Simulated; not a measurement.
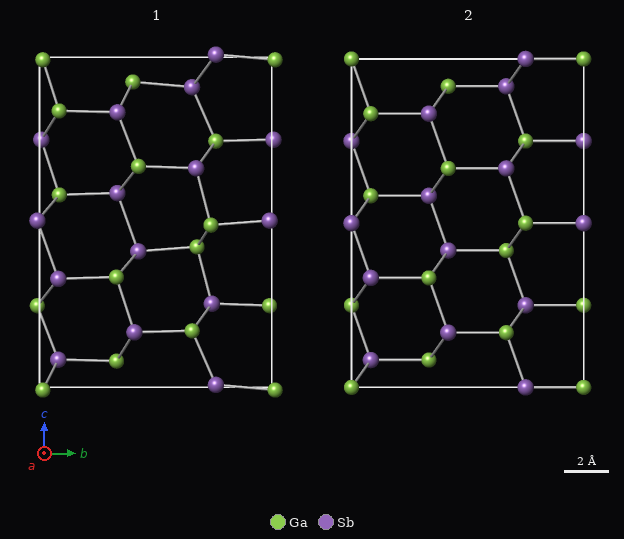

Two geometries of an interface cell of composition GaSb, drawn at one scale. One is the start of a relaxation, the other its converged end. Style: ball-and-stick. Shown: the cell of the calculation, along the a axis.

Method: DFT PBE, scalar-relativistic, plane waves, PAW. Set-up: plane-wave cutoff 420 eV; k-point mesh 8 × 4 × 3; occupations gaussian; smearing width 0.1 eV; no spin polarisation; cell relaxed at fixed a, b, alpha, beta, gamma; force threshold 0.02 eV/Å; at most 45 steps.

> Which geometry has the lower energy?

Structure 1 is the relaxed one. Case: antiphase boundary on (2 1 1), species swapped. The largest moves relative to the cell, 0.20 Å, are those of Ga atoms. Largest moves by element: Ga 0.20 Å, Sb 0.16 Å. The drawn cell changes as follows: a unchanged at 4.394 Å, b unchanged at 10.763 Å, c 15.221 → 15.305 Å (+0.6 %); the volume changes by +0.6 %. Near-neighbour distances that change, for instance: Ga–Ga 2.691 → 2.487 Å, Sb–Sb 2.691 → 2.886 Å, Ga–Sb 2.691 → 2.754 Å, Ga–Sb 2.691 → 2.732 Å. Among the angles between lasting bonds that change: Ga–Ga–Ga 109.5° → 122.9°, Sb–Sb–Sb 109.5° → 99.1°, Ga–Sb–Ga 109.5° → 118.8°. Over 4 accepted moves (6 points after the start) the energy falls by 1.016 eV per cell of the calculation. The largest force component goes from 1.5 to 0.0081 eV/Å. Pressure: 1.25 GPa at the start and 0.22 GPa at the end. The line search rejected the trial step at point 2 of the run, counted from 0. At 1 point the geometry stayed and the basis and grid were re-selected for the new cell (energy shift of 0.8 meV per cell of the calculation at most each time). The run took 20 min on 4 threads of Intel(R) Xeon(R) Processor @ 2.70GHz, with other jobs on the host, peak memory 5.1 GiB.
